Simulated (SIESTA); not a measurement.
## NdN: 7 runs along one coordinate

System: NdN (Fm-3m, 2 atoms in the cell).
Method: Kohn-Sham DFT of a periodic cell, AM05, PseudoDojo 0.4 standard with PseudoDojo 3+ lanthanides (4f in the core), converted to PSML, spin-polarised (SIESTA 5.4.2).

The 7 runs differ only in the geometry, by an even scaling of the cell at fixed fractional positions. The structure derives from an entry of the Crystallography Open Database.

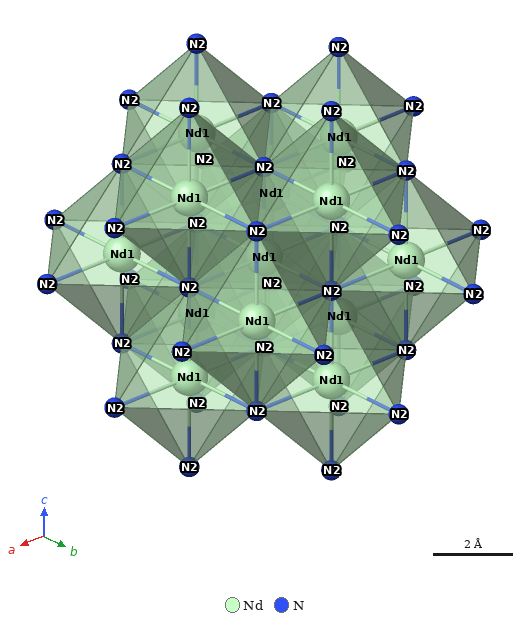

Figure 1. The structure of run 4 (polyhedral view of the cell 4 times as large as that of the calculation, set on its symmetry axes, seen at an oblique angle; polyhedra are completed across the faces of the cell; atoms are numbered from 1 in the order of the input).

**Input of run 4**
```
SystemName                      NdN
SystemLabel                     NdN
NumberOfSpecies                 2
NumberOfAtoms                   2
%block ChemicalSpeciesLabel
  1  60 Nd
  2   7 N
%endblock ChemicalSpeciesLabel

LatticeConstant                 1.0 Ang
%block LatticeVectors
     0.0000000000     2.5660000000     2.5660000000
     2.5660000000     0.0000000000     2.5660000000
     2.5660000000     2.5660000000     0.0000000000
%endblock LatticeVectors
AtomicCoordinatesFormat         Fractional
%block AtomicCoordinatesAndAtomicSpecies
     0.5000000000     0.5000000000     0.5000000000  1  Nd
     0.0000000000     0.0000000000     0.0000000000  2  N
%endblock AtomicCoordinatesAndAtomicSpecies

%block kgrid.MonkhorstPack
    6   0   0  0.0
    0   6   0  0.0
    0   0   6  0.0
%endblock kgrid.MonkhorstPack
XC.Functional                   GGA
XC.Authors                      AM05
PAO.BasisSize                   DZP
PAO.EnergyShift                 0.002 Ry
Mesh.Cutoff                     800 Ry
Spin                            polarized
%block DM.InitSpin
    1   3.000
    2   0.000
%endblock DM.InitSpin
OccupationFunction              FD
ElectronicTemperature           0.05 eV
MaxSCFIterations                200
SCF.MustConverge                false
SCF.Mixer.Method                Pulay
SCF.Mixer.Weight                0.1
SCF.Mixer.History               10
SCF.DM.Tolerance                5.0e-05
SCF.H.Tolerance                 1.0e-03 eV
WriteForces                     true
Charge.Mulliken                 end
%block SyntheticAtoms
  1
  6 6 5 5
  2.0 0.0 1.0 0.0
%endblock SyntheticAtoms
%block PAO.Basis
  Nd 5
  n=5 0 1
    4.081
  n=6 0 2
    9.500 0.000
  n=5 1 1
    4.849
  n=6 1 1
    9.500
  n=5 2 2
    8.808 0.000
%endblock PAO.Basis
```

Command:
```bash
siesta < NdN.fdf > NdN.out 2>&1
```

Run 3 differs from it as follows:
```diff
-     0.0000000000     2.5660000000     2.5660000000
-     2.5660000000     0.0000000000     2.5660000000
-     2.5660000000     2.5660000000     0.0000000000
+     0.0000000000     2.5487780046     2.5487780046
+     2.5487780046     0.0000000000     2.5487780046
+     2.5487780046     2.5487780046     0.0000000000
```

**Results, with one run withheld**

```tsv
run	volume per atom (Å³)	free energy per atom, from the lowest run given (meV)	pressure (GPa)
1	15.882	30.46	10.06
2	16.220	13.15	6.39
3	16.558	?	?
4	16.895	0.00	0.04
5	17.233	2.89	−2.72
6	17.571	11.30	−5.18
7	17.909	24.66	−7.42
```

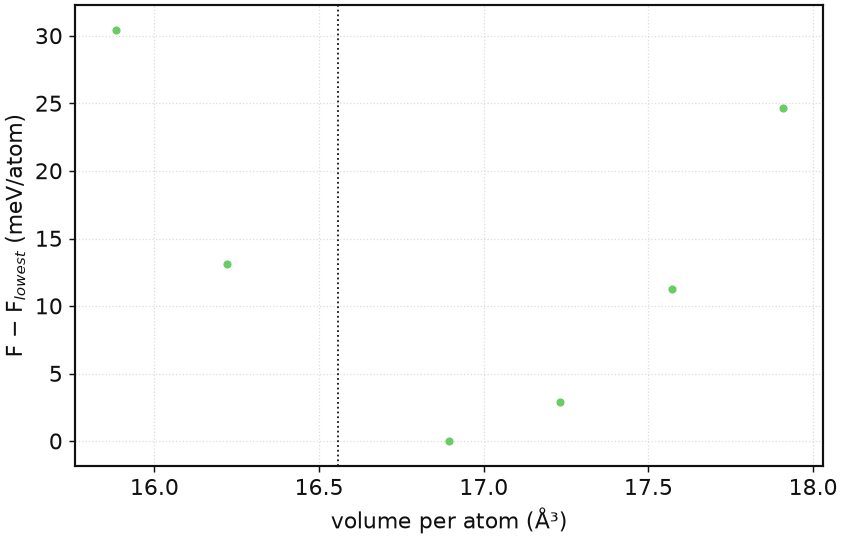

Figure 2. Free energy per atom of the runs given; the dotted line marks run 3.

Estimate the energy of run 3 from the others.

A cubic polynomial in V^(−2/3) (the Birch–Murnaghan form), fitted to the 6 runs given, misses them by at most 0.02 meV per atom. With x = V^(−2/3) − 0.15169 Å⁻², it reads F = 0.039583 − 242.25 x + 7.4097e+05 x² − 1.856e+05 x³ (meV per atom). At run 3 it gives 3.22 meV per atom, and the run itself gives 3.27. The slope of the fit gives a pressure −dF/dV of 3.06 GPa there, and the run prints 3.08 GPa. The fit has its minimum at 16.899 Å³ per atom, where V d²F/dV² gives 144 GPa: the bulk modulus at this level, since symmetry fixes the shape and the positions.

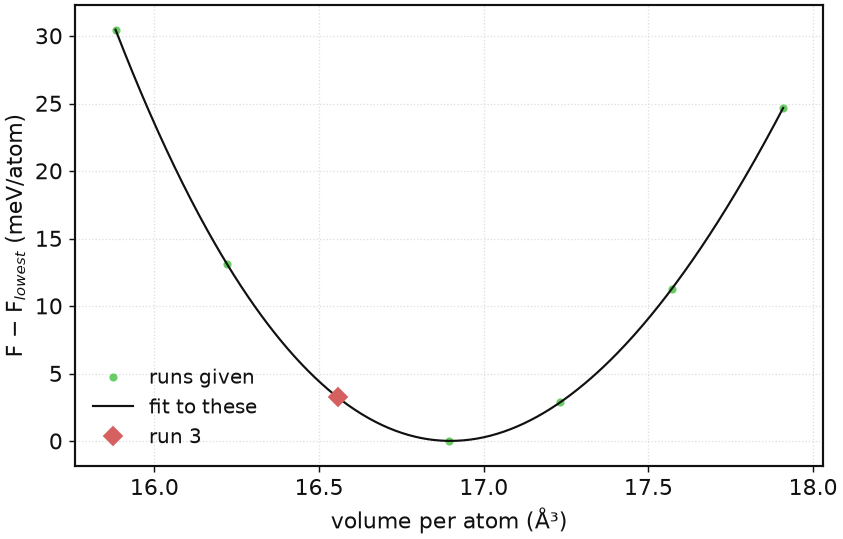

Figure 3. The fit and the withheld run.

**Some lines of the output (run 3)**
```
[...]
outcell: Cell volume (Ang**3)        :     33.1151
stepf: Fermi-Dirac step function
siesta: Etot    =     -1313.854536
siesta: FreeEng =     -1313.854536
        iscf     Eharris(eV)        E_KS(eV)     FreeEng(eV)     dDmax    Ef(eV) dHmax(eV)
siesta: E_KS(eV) =            -1320.1826
siesta: E_KS - E_eggbox =     -1320.1826
siesta: Etot    =     -1320.182629
siesta: FreeEng =     -1320.186069
siesta:         Fermi =      -7.645898
siesta: Cell volume =         33.115097 Ang**3
    Orbital volume contribution        =           2.843547 eV
```

Notes on the run: xc_check: WARNING: Pseudopotential generated with GGA PBE functional; xc_check: WARNING: Pseudopotential generated with GGA PBEsol functional. Points of doubt noted for this run: mulliken charges of long orbitals; trivalent lanthanide file without f moment. With a small basis of atomic orbitals these values can differ much from converged plane-wave results.

Run times: 7 timed runs behind this (AM05 single point; inputs of 2 atoms) took 2.5 to 3 min of wall time each (median 2.8 min), on one thread of Arm Neoverse V1. The hosts were shared with other jobs.
